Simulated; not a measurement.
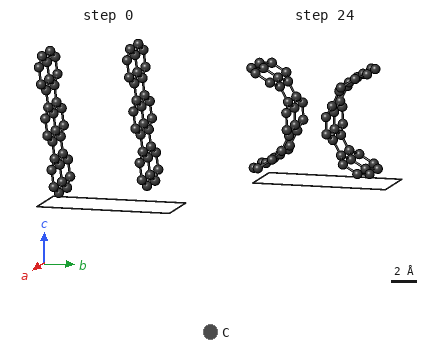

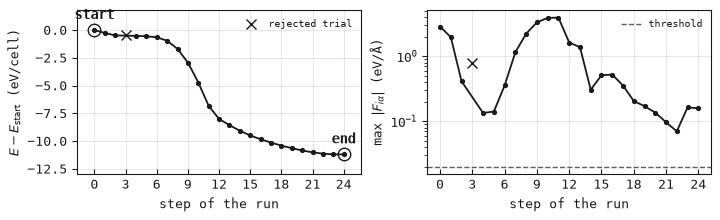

First and last geometry of a relaxation of a slab of composition C (cut from the R-3m phase), with the history of the run. Style: ball-and-stick. Shown: the 2 × 1 repeat of the cell, outlined in the plane, without the vacuum, slightly off an axis.

Case: (0 1 2) slab, atoms relaxed. The slab is the (0 1 2) face of C.

These are results of an electronic-structure code, DFT PBEsol, scalar-relativistic, plane waves, PAW, not measurements. (plane-wave cutoff 420 eV; k-point mesh 14 × 3 × 1; occupations gaussian; smearing width 0.1 eV; no spin polarisation; dipole correction; atoms relaxed in a fixed cell; force threshold 0.02 eV/Å; at most 60 steps)

> Read the history and describe the run.

The run was cut off at its time limit before it had confirmed the relaxation, so the last structure need not be the relaxed one. The energy falls by 11.203 eV per cell of the calculation in 23 accepted moves (24 points after the start). The largest force component goes from 2.9 to 0.16 eV/Å. The line search rejected the trial step at point 3 of the run, counted from 0. The largest moves relative to the layer's centre, 2.68 Å, are those of C atoms. The cell stays as it was. Some distances before and after: C–C 3.881 → 1.423 Å. New bonds form, among them: C–C (3.88 → 1.42 Å).

The PBEsol relaxation behind this (24 atoms in its input) was stopped at its time limit after 28 min of wall time on 2 threads of Intel Xeon Platinum 8375C (Ice Lake), with a peak memory of 1.6 GiB. The command was `dft run input.yaml --threads 2 --pin off --max-ram 5120MiB --backend cpu --events-out ev --progress --plain --runs-dir out`. The host was shared, so the time is rough. The program was a development build.
